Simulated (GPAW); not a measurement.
# WS2 (Tungstenite) (P6_3/mmc) in GPAW: single point with PBEsol

Aim: the single point of WS2 (Tungstenite) with PBEsol.

Everything below comes from runs of GPAW 26.7.0. Logs are shortened: lines on timing, memory, paths and dates and some standing lists are left out, and cuts for length are marked. The log counts tension as positive stress, the text compression.

### 1 The undisturbed crystal

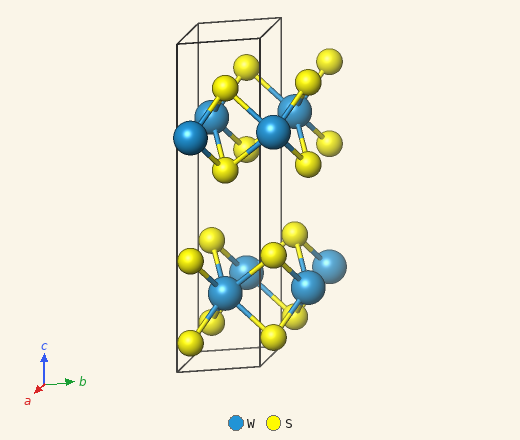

The structure, seen slightly off an axis (tungsten blue, sulfur yellow).

### 2 Single point, PBEsol (atoms moved at random, drawn with an rms of 0.05 Å)

run.py

```python
from ase import Atoms
from ase.dft.bandgap import bandgap
from ase.io import write
from ase.units import GPa
from ase.parallel import parprint
from gpaw import GPAW, PW, setup_paths

setup_paths.insert(0, '.')

atoms = Atoms(['W', 'W', 'S', 'S', 'S', 'S'],
              cell=[[3.18, 0.0, 0.0],
                    [-1.59, 2.753960784, 0.0],
                    [0.0, 0.0, 12.5]],
              scaled_positions=[[0.670413, 0.332132, 0.748511],
                                [0.351526, 0.676113, 0.248159],
                                [0.650548, 0.328846, 0.370564],
                                [0.332383, 0.665762, 0.869796],
                                [0.683593, 0.340496, 0.122155],
                                [0.352736, 0.675784, 0.626421]],
              pbc=True)

calc = GPAW(mode=PW(600),
            xc='PBEsol',
            kpts={'size': (10, 10, 3), 'gamma': True},
            occupations={'name': 'fermi-dirac', 'width': 0.05},
            nbands=46,
            convergence={'density': 1e-05, 'energy': 1e-05},
            maxiter=150,
            txt='gpaw.txt')
atoms.calc = calc
energy = atoms.get_potential_energy()
forces = atoms.get_forces()
stress = atoms.get_stress()
calc.write('gs.gpw')
write('result.traj', atoms)
parprint(f'Energy: {energy:.6f} eV')
parprint('Forces (eV/A):')
parprint(forces.round(4))
parprint('Stress (GPa):', (stress / GPa).round(3))
parprint('Fermi level:', round(calc.get_fermi_level(), 4), 'eV')
parprint(f'Gap: {bandgap(calc)[0]:.4f} eV, direct: {bandgap(calc, direct=True)[0]:.4f} eV')
```

Potentials or basis: PAW data sets generated in the run's folder for this functional, pw.

Launch:

```bash
> gpaw-setup -f PBEsol S W
> OMP_NUM_THREADS=1 mpirun -n 4 gpaw python run.py
```

gpaw.txt:

```text
__  _  _
 | _ |_)|_||  |
 |__||  | ||/\| - 26.7.0

Input parameters:
  mode=PW(ecut=600.0),
  convergence={'density': 1e-05, 'energy': 1e-05},
  kpts=MonkhorstPack(size=(10, 10, 3), gamma=True),
  maxiter=150,
  nbands=46,
  occupations=Occupations(name='fermi-dirac', width=0.05),
  xc=XC(name='PBEsol')

Diagonalizing LCAO Hamiltonian
Converting LCAO to pw mode

        S

           W
        S

           S
        W

           S

Atoms  # Å, Bohr magnetons
|   | symbol |         x |        y |         z |    initial magnetic moments |
|---|--------|-----------|----------|-----------|-----------------------------|
| 0 |      W |  1.603823 | 0.914679 |  9.356388 | ( 0.0000,  0.0000,  0.0000) |
| 1 |      W |  0.042833 | 1.861989 |  3.101987 | ( 0.0000,  0.0000,  0.0000) |
| 2 |      S |  1.545877 | 0.905629 |  4.632050 | ( 0.0000,  0.0000,  0.0000) |
| 3 |      S | -0.001584 | 1.833482 | 10.872450 | ( 0.0000,  0.0000,  0.0000) |
| 4 |      S |  1.632437 | 0.937713 |  1.526938 | ( 0.0000,  0.0000,  0.0000) |
| 5 |      S |  0.047204 | 1.861083 |  7.830262 | ( 0.0000,  0.0000,  0.0000) |

Unit cell  # Å
| periodic |         x |        y |         z |   lengths |     angles |
|----------|-----------|----------|-----------|-----------|------------|
|      yes |  3.180000 | 0.000000 |  0.000000 |  3.180000 |  90.000000 |
|      yes | -1.590000 | 2.753961 |  0.000000 |  3.180000 |  90.000000 |
|      yes |  0.000000 | 0.000000 | 12.500000 | 12.500000 | 120.000000 |

Number of symmetries: 1
Symmetry operations  # r_c * U_cc + t_c -> r_c
|   | kind |            matrix            |
|---|------|------------------------------|
| 0 |  E   |  1, 0, 0,  0, 1, 0,  0, 0, 1 |

BZ-sampling:
  Number of BZ points: 300
  Number of IBZ points: 152

  Monkhorst-Pack size: [10, 10, 3]
  Monkhorst-Pack shift: [0.05, 0.05, 0.0]

K-points  # in reciprocal-cell coordinates
|     |                                coordinates |     weight |
|-----|--------------------------------------------|------------|
|   0 | (  0.00000000,   0.00000000,   0.00000000) | 0.00333333 |
|   1 | (  0.00000000,   0.00000000,   0.33333333) | 0.00666667 |
|   2 | (  0.00000000,   0.10000000,  -0.33333333) | 0.00666667 |
|   3 | (  0.00000000,   0.10000000,   0.00000000) | 0.00666667 |
|   4 | (  0.00000000,   0.10000000,   0.33333333) | 0.00666667 |
|   5 | (  0.00000000,   0.20000000,  -0.33333333) | 0.00666667 |
|   6 | (  0.00000000,   0.20000000,   0.00000000) | 0.00666667 |
|   7 | (  0.00000000,   0.20000000,   0.33333333) | 0.00666667 |
|   8 | (  0.00000000,   0.30000000,  -0.33333333) | 0.00666667 |
|   9 | (  0.00000000,   0.30000000,   0.00000000) | 0.00666667 |
| ... |                                            |            |
| 151 | (  0.50000000,   0.50000000,   0.33333333) | 0.00666667 |

Plane wave coefficients: 3691
Cutoff: 600.0 eV

Spin-components: 1 (collinear spins)
Bands:           46
Projectors:      32
Spin-degeneracy: 2
Datatype:        complex128

Parallelization:
  kpt:    4
  domain: 1
  band:   1

Density:
  Valence electrons: 52.0
  Components: 1
  Grid points: [18 18 72]
  Charge: 0.0  # |e|

Potential:
  Grid points: [18 18 72]

species:
  W:
    name:    Tungsten
    Z:       74.0
    valence: 14
    core:    60
    charge:  0.0  # [|e|]
    compensation charges:
      type: gauss
      rc: 0.40  # [Å]
      lmax: 2
    cutoffs:
      filter: 2.36  # [Å]
      core: 3.02  # [Å]
    projectors
    | kind |    occ | energy [eV] | rcut [Å] |
    |------|--------|-------------|----------|
    |   5s |  2.000 |     -78.864 |    1.344 |
    |   6s |  2.000 |      -5.730 |    1.344 |
    |   5p |  6.000 |     -43.252 |    1.355 |
    |   6p |  0.000 |      -1.338 |    1.355 |
    |   5d |  4.000 |      -4.526 |    1.228 |
    |    d |        |      22.686 |    1.228 |

    Using partial waves for W as LCAO basis

  S:
    name:    Sulfur
    Z:       16.0
    valence: 6
    core:    10
    charge:  0.0  # [|e|]
    compensation charges:
      type: gauss
      rc: 0.24  # [Å]
      lmax: 2
    cutoffs:
      filter: 1.77  # [Å]
      core: 1.66  # [Å]
    projectors
    | kind |    occ | energy [eV] | rcut [Å] |
    |------|--------|-------------|----------|
    |   3s |  2.000 |     -17.192 |    0.974 |
    |   3p |  4.000 |      -6.978 |    0.979 |
    |    s |        |      10.020 |    0.974 |
    |    p |        |      20.234 |    0.979 |
    |    d |        |       0.000 |    0.900 |

    Using partial waves for S as LCAO basis

Reference energy: -920646.339667  # eV

eigensolver:
  PPCG
  Converge bands: occupied
  niter=2

density mixing:
  MSR1-Mixer
  Pratt-step length: 0.05
  Maximum mixing coefficient: 0.75
  Old densities: 10
  SVD Regularization: 0.005
  Good broyden scale: 1.0
  Trust region scale: 1.0
  Backstep threshold: 4.0
  History deletion threshold: 6.0
  Fourier metric: weight=20.0, sigma=0.015

occupation numbers:
  Fermi-Dirac:
    width: 0.0500  # eV

poisson solver:
  ecut: 4800.0  # eV

xc functional:
  name: PBEsol with 2 nearest neighbor stencil

convergence criteria:
- Maximum integral of absolute [dens]ity change: 1e-05 electrons / valence electron
- Maximum [total energy] change in last 3 cyles: 1e-05 eV / valence electron
- Maximum integral of absolute [eigenst]ate change: 4e-08 eV^2 / valence electron
maximum number of iterations: 150

SCF iterations
|iter     | |      energy | eigst |  dens |
|---------|-|-------------|-------|-------|
|iter:   1| |  -47.975282 | +0.46 |       |
|iter:   2| |  -48.210459 | -1.43 | -1.20 |
|iter:   3| |  -48.831018 | -1.07 | -1.23 |
|iter:   4| |  -47.840018 | -1.71 | -1.25 |
|iter:   5| |  -47.614294 | -2.01 | -1.60 |
|iter:   6| |  -47.666146 | -2.89 | -1.96 |
|iter:   7| |  -47.619709 | -3.22 | -2.02 |
|iter:   8| |  -47.613207 | -4.12 | -2.44 |
|iter:   9| |  -47.613127 | -4.94 | -2.87 |
|iter:  10| |  -47.613095c| -5.63 | -3.27 |
|iter:  11| |  -47.613074c| -6.28 | -3.54 |
|iter:  12| |  -47.613073c| -7.37 | -4.33 |
|iter:  13| |  -47.613073c| -8.28c| -5.08c|

Converged in 13 steps
Energy contributions relative to reference atoms: (reference = -920646.339667)

Energy contributions:
  Kinetic:          33.383052
  Coulomb:         -36.873310
  Zero:              0.284675
  External:          0.000000
  Xc:              -44.407490
  Entropy:          -0.000001
  Spinorbit:         0.000000
  ----------------------------
  Free energy:     -47.613074
  Extrapolated:    -47.613073

dipole moment: (0.489270, 0.245145, -0.219598)  # |e|*Ang

Fermi level: 8.882
Eigenvalues  # (at kpt = [0.000, 0.000, 0.000])
| band index |      eig [eV] | occ [0-2] |
|------------|---------------|-----------|
|          0 |       -66.049 |     2.000 |
|        ... |               |           |
|         18 |         4.826 |     2.000 |
|         19 |         5.767 |     2.000 |
|         20 |         5.824 |     2.000 |
|         21 |         5.938 |     2.000 |
|         22 |         6.271 |     2.000 |
|         23 |         6.803 |     2.000 |
[... 8 lines left out ...]
|         32 |        10.987 |     0.000 |
|         33 |        11.004 |     0.000 |
|        ... |               |           |
|         45 |        20.174 |     0.000 |

Gap: 1.064 eV
Transition (v -> c):
  (s=0, k=0, n=25, [0.00, 0.00, 0.00]) -> (s=0, k=113, n=26, [0.40, -0.20, 0.00])
Direct/indirect transitions are different
Direct gap: 1.887 eV
Transition at: (s=0, k=0, n=25, [0.00, 0.00, 0.00])

Forces  # eV/Ang
|        x |        y |        z |
|----------|----------|----------|
|  0.18771 |  0.32883 | -0.15390 |  # W    0
| -0.94916 | -0.46038 | -0.83592 |  # W    1
|  0.90737 |  0.37678 |  0.54255 |  # S    2
|  0.16562 | -0.01368 |  0.80830 |  # S    3
|  0.04107 |  0.08150 |  0.30015 |  # S    4
| -0.35260 | -0.31304 | -0.66125 |  # S    5

Stress tensor  # eV/Ang^3
|         x |         y |         z |
|-----------|-----------|-----------|
|  0.013262 |  0.004014 | -0.018788 |
|  0.004014 |  0.007734 | -0.008042 |
| -0.018788 | -0.008042 | -0.024220 |

# Writing to gs.gpw (mode='')
```

It took 68 s on 4 MPI ranks of AMD EPYC 9R45 (Zen 5), shared host; peak memory 0.34 GiB.

What came out:

| Item | Value |
| --- | --- |
| Free energy | -47.6131 eV |
| Pressure | 0.2 GPa |
| Largest force | 1.346 eV/Å |
| Band gap on the k mesh | 1.06 eV, indirect (least direct gap 1.89 eV) |

Forces in eV/Å, atoms in the order of the input:
```
W    0.188  0.329 -0.154
W   -0.949 -0.460 -0.836
S    0.907  0.377  0.543
S    0.166 -0.014  0.808
S    0.041  0.081  0.300
S   -0.353 -0.313 -0.661
```

Stress tensor (GPa, compression positive):
```
-2.12 -0.64  3.01
-0.64 -1.24  1.29
 3.01  1.29  3.88
```

Caveat: spin-orbit coupling is left out, which moves the levels of the heavy elements; an odd mesh through Γ misses points on the zone boundary, where band edges often lie.
